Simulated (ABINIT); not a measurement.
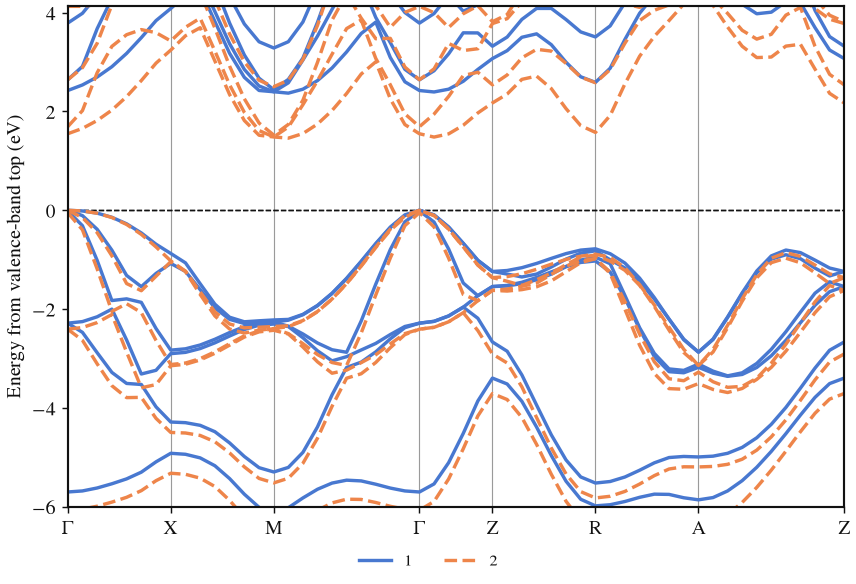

Band structures of AlGaP2, space group P-4m2, 4 atoms in the cell (a = 3.865 Å, c = 5.456 Å (tetragonal axes)), by two methods on the same cell. Each is counted from its own valence-band top.

**Which curve is which? The methods: TB-mBJ, LDA.**

1 is TB-mBJ; 2 is LDA. TB-mBJ gives a gap of 2.37 eV along the path and LDA gives a gap of 1.46 eV along the path.

Settings. TB-mBJ: JTH PAW LDA v2.0, no spin polarisation, no spin-orbit coupling, 5×5×4 k mesh, 653 eV cutoff, Fermi-Dirac smearing of 0.05 eV (ABINIT 10.8.3 (patched build)). LDA: JTH PAW LDA v2.0, no spin polarisation, no spin-orbit coupling, 7×7×5 k mesh, 544 eV cutoff, Fermi-Dirac smearing of 0.05 eV (ABINIT 10.8.3 (patched build)).

Bands are joined in order of energy. The cell comes from a database of computed structures, and whether it is the stable form of this composition wasn't checked. TB-mBJ: the constant c of TB-mBJ comes from the pseudo density here, which moves gaps by up to 0.3 eV between sets of potentials. TB-mBJ: the PAW data sets were made with another functional. LDA, GGA and most meta-GGA functionals understate gaps.

Wall time of the runs with 4 atoms in the input: LDA band structure, 64 s on one thread of Arm Neoverse V2; TB-mBJ band structure, 8.8 min on one thread of Intel Xeon 6975P-C (Granite Rapids). Launch command: `abinit run.abi > log 2>&1`. The times give a sense of scale, and aren't a controlled comparison. The hosts were shared with other jobs, which can slow a run.
